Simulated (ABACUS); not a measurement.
**Energy of LiCl along an even scaling of the cell**

System: LiCl (Fm-3m, 2 atoms in the cell).
Method: Kohn-Sham DFT of a periodic cell, PBE, PseudoDojo NC SR 0.4.1 PBE standard, no spin polarisation (ABACUS 3.10.1).

The 7 runs differ only in the geometry, by an even scaling of the cell at fixed fractional positions. The structure derives from an entry of the Crystallography Open Database.

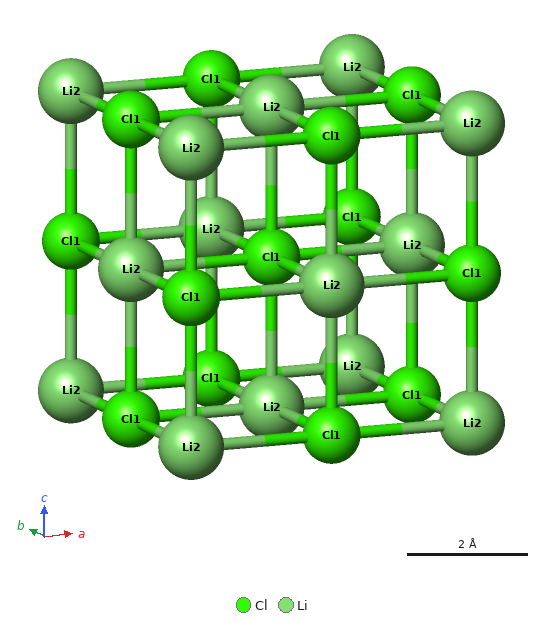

Figure 1. The structure of run 4 (ball-and-stick view of the cell 4 times as large as that of the calculation, set on its symmetry axes, seen slightly off an axis; atoms are numbered from 1 in the order of the input).

**The input of run 4**
```
INPUT_PARAMETERS
suffix              LiCl
calculation         scf
basis_type          pw
pseudo_dir          ./
symmetry            1
dft_functional      pbe
ecutwfc             74
pseudo_rcut         10
nspin               1
nbands              9
ks_solver           dav
smearing_method     fd
smearing_sigma      0.00367493
scf_thr             1e-08
scf_nmax            100
mixing_type         broyden
mixing_beta         0.7
cal_force           1
cal_stress          1
kpar                4
```

**File STRU of run 4**
```
ATOMIC_SPECIES
Cl 35.4500 Cl.upf
Li 6.9400 Li.upf

LATTICE_CONSTANT
1.8897261246

LATTICE_VECTORS
0.0000000000 2.5647700000 2.5647700000
2.5647700000 0.0000000000 2.5647700000
2.5647700000 2.5647700000 0.0000000000

ATOMIC_POSITIONS
Direct

Cl
0.0
1
0.5000000000 0.5000000000 0.5000000000 1 1 1

Li
0.0
1
0.0000000000 0.0000000000 0.0000000000 1 1 1
```

**File KPT of run 4**
```
K_POINTS
0
Gamma
9 9 9 0 0 0
```

Command:
```bash
OMP_NUM_THREADS=1 mpirun -np 4 abacus > log
```

Lattice vectors (Å) and fractional positions of run 4:
```
   0.000000    2.564770    2.564770
   2.564770    0.000000    2.564770
   2.564770    2.564770    0.000000
Cl  0.500000  0.500000  0.500000
Li  0.000000  0.000000  0.000000
```

Run 3 differs from it as follows:
```diff
-0.0000000000 2.5647700000 2.5647700000
-2.5647700000 0.0000000000 2.5647700000
-2.5647700000 2.5647700000 0.0000000000
+0.0000000000 2.5475562599 2.5475562599
+2.5475562599 0.0000000000 2.5475562599
+2.5475562599 2.5475562599 0.0000000000
```

**Results, with one run withheld**

| run | volume per atom (Å³) | free energy per atom, from the lowest run given (meV) | pressure (GPa) | gap on the mesh (eV) |
| --- | --- | --- | --- | --- |
| 1 | 15.859 | 9.70 | 2.75 | 6.70 |
| 2 | 16.196 | 4.83 | 1.88 | 6.57 |
| 3 | 16.534 | ? | ? | ? |
| 4 | 16.871 | 0.15 | 0.39 | 6.33 |
| 5 | 17.209 | 0.00 | −0.24 | 6.22 |
| 6 | 17.546 | 1.12 | −0.81 | 6.11 |
| 7 | 17.883 | 3.38 | −1.33 | 6.01 |

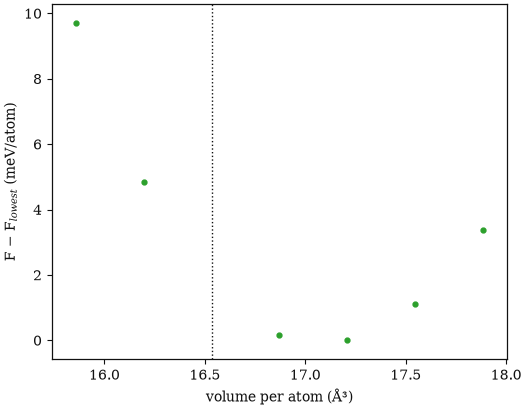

Figure 2. Free energy per atom of the runs given; the dotted line marks run 3.

Estimate the energy of run 3 from the others.

A cubic polynomial in V^(−2/3) (the Birch–Murnaghan form), fitted to the 6 runs given, misses them by under 0.01 meV per atom. With x = V^(−2/3) − 0.15184 Å⁻², it reads F = 0.078443 + 346.81 x + 1.6795e+05 x² + 2.1464e+05 x³ (meV per atom). At run 3 it gives 1.70 meV per atom, and the run itself gives 1.71. The slope of the fit gives a pressure −dF/dV of 1.10 GPa there, and the run prints 1.10 GPa. The fit has its minimum at 17.076 Å³ per atom, where V d²F/dV² gives 31.7 GPa: the bulk modulus at this level, since symmetry fixes the shape and the positions. The gap on the mesh goes, without turning, from 6.70 eV in run 1 to 6.01 eV in run 7; run 3 has 6.45 eV. These are gaps of this functional on this mesh, which can miss the band edges; they aren't the measured gap.

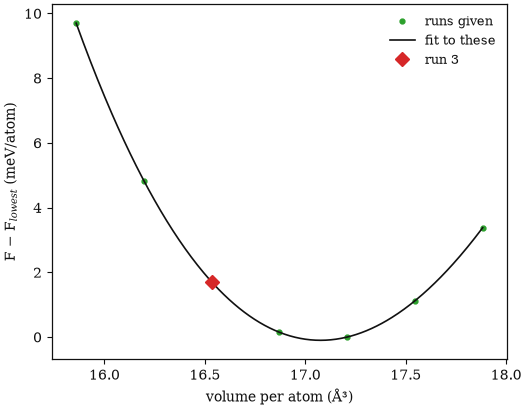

Figure 3. The fit and the withheld run.

**Some lines of the output (run 3)**
```
[...]
                          Volume (Bohr^3) = 223.151
                             Volume (A^3) = 33.0675
 E_Fermi        0.3785869469         5.1509396666
 E_Fermi        0.3817333917         5.1937492439
 E_Fermi        0.3820876743         5.1985695064
 E_Fermi        0.3833619280         5.2159066172
 E_Fermi        0.3836081127         5.2192561317
 E_KS(sigma->0) -47.4738175649       -645.9144246952
 E_Fermi        0.3836360849         5.2196367135
 final etot is -645.9144247 eV
 EFERMI = 5.2196367135 eV
 TOTAL-PRESSURE: 10.988806 KBAR
 !FINAL_ETOT_IS -645.9144246951506148 eV
```

Run times: 7 timed runs behind this (PBE equation of state; inputs of 2 atoms) needed 4.2 to 5.8 s of wall time each (median 4.5 s), on 4 MPI ranks of Intel Xeon Platinum 8488C (Sapphire Rapids). The hosts were shared with other jobs, which can slow a run.
